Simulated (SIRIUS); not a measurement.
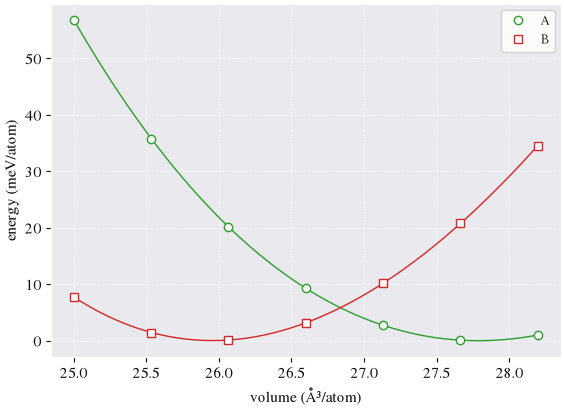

The figure compares two calculations of the energy against volume, each curve from its own zero. The first is for SbAs, space group R3m (No. 160).

The cell holds 2 atoms.

Computed with SIRIUS 7.12.0: all-electron LAPW DFT, no spin polarisation; energies at scaled volumes of the given cell, shape and fractions fixed, counted from the fit's minimum, third-order Birch-Murnaghan fit. Level: RPBE.

- k mesh: 8×8×8
- occupations: Fermi–Dirac
- smearing width: 0.05 eV
- potentials: all electron FP LAPW
- program settings: basis apw+lo standard, gk cutoff 3.5 1/bohr, pw cutoff 20 1/bohr

In the second, the level changes from RPBE to WC.

Which of A and B is the second calculation, and what did the change do?

B. The equilibrium volume falls from 27.79 to 25.96 Å³/atom (−6.6 %) and the bulk modulus rises from 54.4 to 66.1 GPa (+22 %).

For both, limits of the calculation: the atomic fractions, and in a volume scan the shape, are frozen while scaling, which makes layered, chain and framework solids too stiff.

V0 and the bulk modulus come from third-order Birch–Murnaghan fits.

Wall-clock times with 2 atoms in the input: WC equation of state, 9.3 min; RPBE equation of state, 9.4 min. They ran on one thread of Arm Neoverse V2. The times give a sense of scale, and aren't a controlled comparison. The hosts were shared with other jobs.
